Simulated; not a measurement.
Given this structure:

```cif
data_structure
_symmetry_space_group_name_H-M 'P 1'
_symmetry_Int_Tables_number 1
_cell_length_a 4.5153
_cell_length_b 4.5153
_cell_length_c 23.3964
_cell_angle_alpha 90.000
_cell_angle_beta 90.000
_cell_angle_gamma 120.000
_cell_volume 413.10
loop_
_atom_site_label
_atom_site_type_symbol
_atom_site_fract_x
_atom_site_fract_y
_atom_site_fract_z
_atom_site_occupancy
Ti1 Ti 0.00000 0.00000 0.32056 1
Ti2 Ti 0.33333 0.66667 0.38037 1
Ti3 Ti 0.66667 0.33333 0.38037 1
Ti4 Ti 0.00000 0.00000 0.44019 1
Ti5 Ti 0.33333 0.66667 0.50000 1
Ti6 Ti 0.66667 0.33333 0.50000 1
Ti7 Ti 0.00000 0.00000 0.55981 1
Ti8 Ti 0.33333 0.66667 0.61963 1
Ti9 Ti 0.66667 0.33333 0.61963 1
Ti10 Ti 0.00000 0.00000 0.67944 1
```

Describe what this structure looks like.

The element is titanium. The cell holds ten atoms.

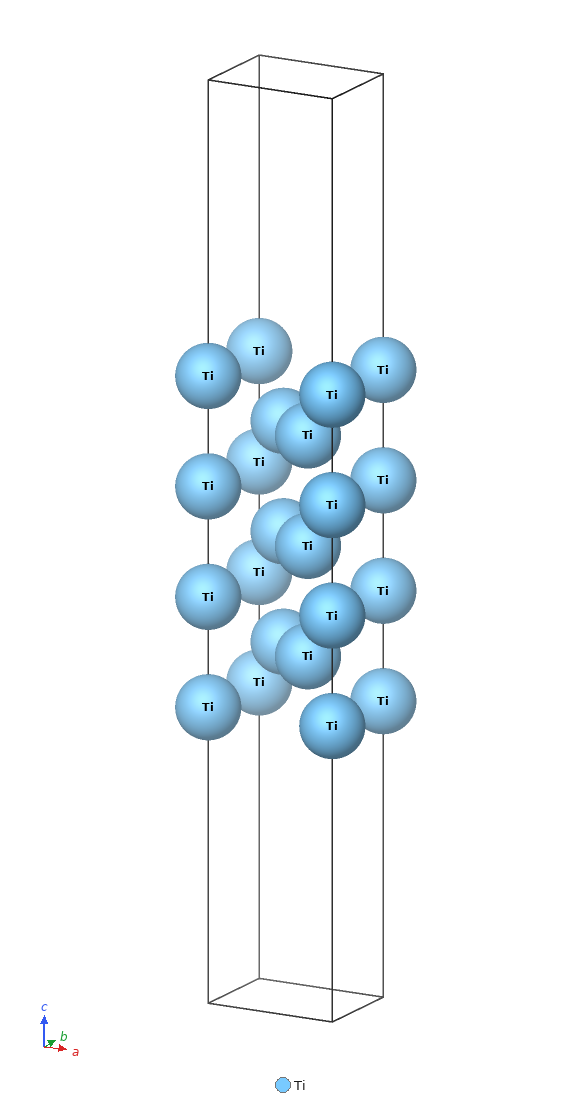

Drawn in the spheres-only manner and seen slightly off an axis. Atoms at the boundary of the simulation cell (the box) are drawn once for each face, edge or corner they touch. Colours: titanium blue.

Starting structure: a structure based on an entry of the Materials Project, from which, or from its relaxed cell, a slab was cut. Earlier steps of the study may have refined or changed the cell and positions. An electronic-structure calculation with the program was run on it.

At this level of theory the cell isn't at rest (forces up to 1.2 eV/Å), so its distances can differ from those at equilibrium, the more so the softer the solid.

The PBEsol single point behind this (10 atoms in its input) took 70 s (wall time) on one thread (processor not recorded). Command: `dft run input.yaml --threads 1 --pin off --max-ram 3072MiB --backend cpu --events-out ev --progress --plain --runs-dir out`. The program was a development build.
